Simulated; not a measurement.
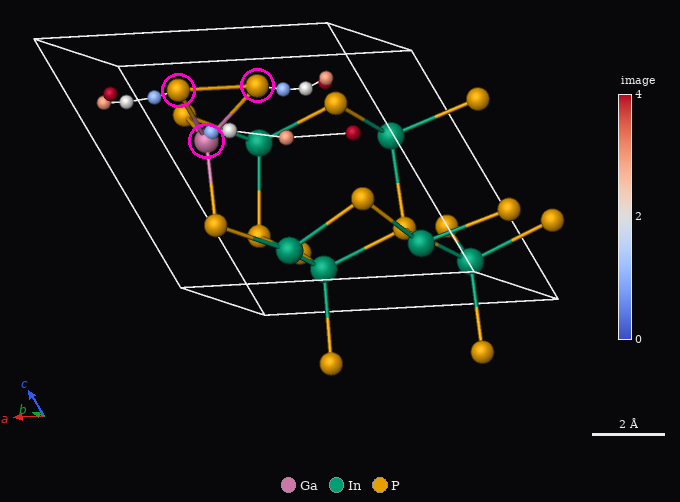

A nudged-elastic-band calculation for a defect cell of composition In$_{6}$GaP$_{8}$ (15 atoms in the cell). Images are numbered from 0 (start) to 4 (end). The start is drawn whole; smaller spheres mark the moving atoms (Ga, P) in the later images, joined by lines and coloured by the number of the image. Style: ball-and-stick. Shown: the reduced simulation cell (origin moved), from a free direction. The atoms that move most are ringed. Lengths and directions refer to the drawn axes. Bonds to atoms that aren't drawn are left out.

Computed with DFT PBE, scalar-relativistic, plane waves, PAW. Settings: plane-wave cutoff 420 eV; k-point mesh 3 × 3 × 3; Gaussian smearing 0.02 eV; 3 movable images; climbing image.

**Describe the path and its energy.**

The Ga atom travels furthest, 4.21 Å from end to end, along −a, on a path that bends up to 0.37 Å away from the straight line. At the highest image its nearest neighbour (P) is 2.42 Å away, against 2.42 Å at the start, and the surrounding atoms stand up to 0.59 Å off the mean of their end positions. The two ends have the same energy, and the highest point, image 2, lies 1.84 eV above the start. The band is converged.

Limits of the set-up: the periodic images lie only 8.4 Å apart, so the values are limited by the cell's size.

The run took 11 min on 4 threads of Intel(R) Xeon(R) 6975P-C (Granite Rapids), with other jobs on the host, peak memory 2.5 GiB.
